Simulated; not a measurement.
System: SiC, space group P6_3mc (No. 186).

Starting cell:
```
CELL_PARAMETERS angstrom
3.07600 0.00000 0.00000
-1.53800 2.66389 0.00000
0.00000 0.00000 5.04800
ATOMIC_POSITIONS crystal
Si 0.33333 0.66667 0.00000
Si 0.66667 0.33333 0.50000
C 0.33333 0.66667 0.38500
C 0.66667 0.33333 0.88500
```

Displacement pattern for amplitude 1 (x, y, z for each atom, in the order of the cell):
```json
{"atom": "Si1", "x": "0.00", "y": "0.00", "z": "1.00"}
{"atom": "Si2", "x": "0.00", "y": "0.00", "z": "-1.00"}
{"atom": "C3", "x": "0.00", "y": "0.00", "z": "-0.23"}
{"atom": "C4", "x": "0.00", "y": "0.00", "z": "0.23"}
```

Method: a normal mode of the cell frozen into a crystal at growing amplitude, by plane-wave density functional theory with PAW datasets, free energies less that of the undisturbed cell, pressure positive in compression; scalar-relativistic. Level: LDA, no spin polarisation.

```
       setting                   value
   wave cutoff                  420 eV
        k mesh                 12×12×6
   occupations                Gaussian
smearing width                 0.05 eV
       k shift  (0, 0, 0) (mesh steps)
         start                as given
```

The points at mode amplitude −0.09, −0.03, 0.06 and 0.12 follow from computed ones by symmetry.

What does the calculation give for the energy change, force along the mode and pressure against mode amplitude? The mode amplitude takes the values −0.120, −0.090, −0.060, −0.030, 0.000, 0.015, 0.030, 0.045, 0.060, 0.075, 0.090, 0.105, 0.120 Å.

The energy rises on both sides of the starting structure, which is therefore the lowest of these points. The energy change is 466.8 meV/cell at mode amplitude −0.120 Å and 466.8 meV/cell at 0.120 Å; the lowest computed point is at mode amplitude 0.000 Å (0.0 meV/cell). The force along the mode falls from 7.9 eV/Å at mode amplitude −0.120 Å to −7.9 eV/Å at 0.120 Å, and changes sign near 0.000 Å. The pressure goes from −1.232 GPa at mode amplitude −0.120 Å to −1.232 GPa at 0.120 Å, not monotonically, with a low of −3.978 GPa at 0.000 Å. The harmonic force constant k (E = k x²/2 near the start) is 64 eV/Å².

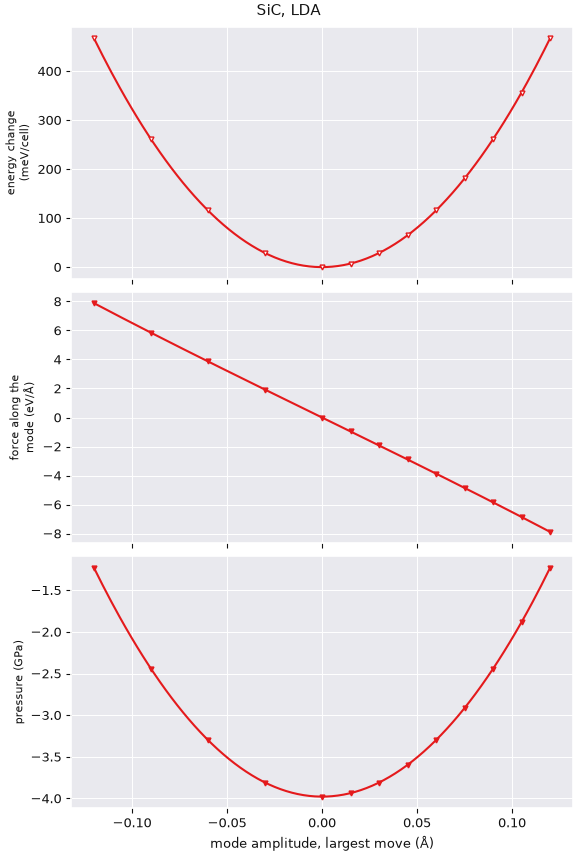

Note: reference crystal is not relaxed.

Run times: 9 of the runs behind this (LDA single point; inputs of 4 atoms) took 2.9 to 5.1 s of wall time each (median 3.8 s), on 2 threads of Intel Xeon Platinum 8259CL (Skylake/Cascade Lake). Launch command: `dft run input.yaml --threads 2 --pin off --max-ram 5120MiB --backend cpu --events-out ev --progress --plain --runs-dir out`. The hosts were shared, and the program was a development build.
